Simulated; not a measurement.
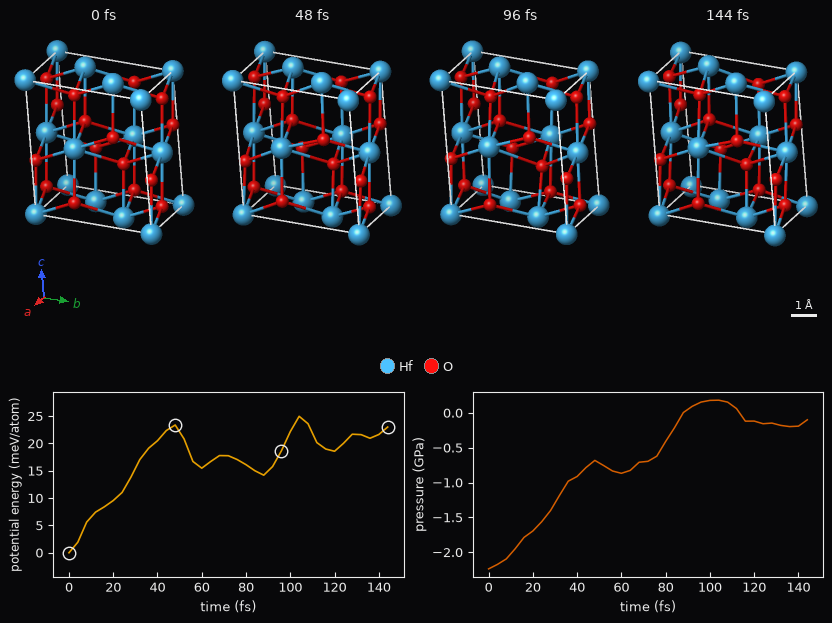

A Born-Oppenheimer molecular dynamics run of an 18-atom cell of HfO$_{2}$ (set up in Fm-3m), 144 fs long. Frames and the history of the run. Style: ball-and-stick. Shown: the reduced simulation cell, slightly off an axis. Bonds to atoms that aren't drawn are left out. Lengths and directions refer to the drawn axes.

All numbers below come from DFT PBE, scalar-relativistic, plane waves, PAW. Set-up: plane-wave cutoff 420 eV; k-point mesh 2 × 2 × 2; Fermi-Dirac smearing 0.02 eV; Langevin thermostat (NVT); set temperature 200 K; time step 4 fs; friction 0.05 per fs.

Input file:
```yaml
crystal:
  lattice:
    - [-5.115, -2.5575, -2.5575]
    - [-2.5575, -5.115, 2.5575]
    - [-5.115, 2.5575, 2.5575]
  atoms:
    - { symbol: Hf, position: [0.6666666667, 0.6666666667, 0.0] }
    - { symbol: Hf, position: [0.3333333333, 0.3333333333, 0.0] }
    - { symbol: Hf, position: [0.0, 0.0, 0.0] }
    - { symbol: Hf, position: [0.8333333333, 0.3333333333, 0.5] }
    - { symbol: Hf, position: [0.5, 1.0, 0.5] }
    - { symbol: Hf, position: [0.1666666667, 0.6666666667, 0.5] }
    - { symbol: O, position: [0.2916666667, 0.6666666667, 0.125] }
    - { symbol: O, position: [0.9583333333, 0.3333333333, 0.125] }
    - { symbol: O, position: [0.625, 0.0, 0.125] }
    - { symbol: O, position: [0.4583333333, 0.3333333333, 0.625] }
    - { symbol: O, position: [0.125, 1.0, 0.625] }
    - { symbol: O, position: [0.7916666667, 0.6666666667, 0.625] }
    - { symbol: O, position: [0.5416666667, 0.6666666667, 0.375] }
    - { symbol: O, position: [0.2083333333, 0.3333333333, 0.375] }
    - { symbol: O, position: [0.875, 0.0, 0.375] }
    - { symbol: O, position: [0.7083333333, 0.3333333333, 0.875] }
    - { symbol: O, position: [0.375, 0.0, 0.875] }
    - { symbol: O, position: [0.0416666667, 0.6666666667, 0.875] }
basis:
  ecutwfc: 420
kpoints:
  mp_grid: { grid: [2, 2, 2], shift: [0.5, 0.5, 0.5] }
hamiltonian:
  xc: pbe
scf:
  occupations: { method: fermi_dirac, width: 0.02 }
  lower_state_search: "off"
  convergence: { dr2_threshold: 1.0e-07 }
output:
  forces: true
  stress: true
md:
  timestep: 4.0
  n_steps: 36
  ensemble: nvt_langevin
  temperature: 200.0
  initial_velocities: maxwell_boltzmann
  seed: 90891
  friction: 0.05
```

Run as
```bash
dft run input.yaml --threads 4 --pin off --max-ram 5120MiB --backend cpu --events-out ev --progress --plain --runs-dir out
```

Q: What do the frames and curves show?

A: Root-mean-square distances from the starting positions over the second half, with the common drift of all atoms taken out: O 0.12 Å, Hf 0.07 Å. The run lasts only 144 fs, too short to tell vibration from diffusion. Over the second half the temperature averages 181 K (spread ±31 K). The potential energy in the second half lies on average 19.6 meV per atom above the first frame. The mean pressure there is −0.1 GPa. The time step of 4 fs is long for the fastest vibrations here (lightest element oxygen).

Cost: 4 min on 4 threads of Arm Neoverse N1 (shared host), peak memory 0.83 GiB.
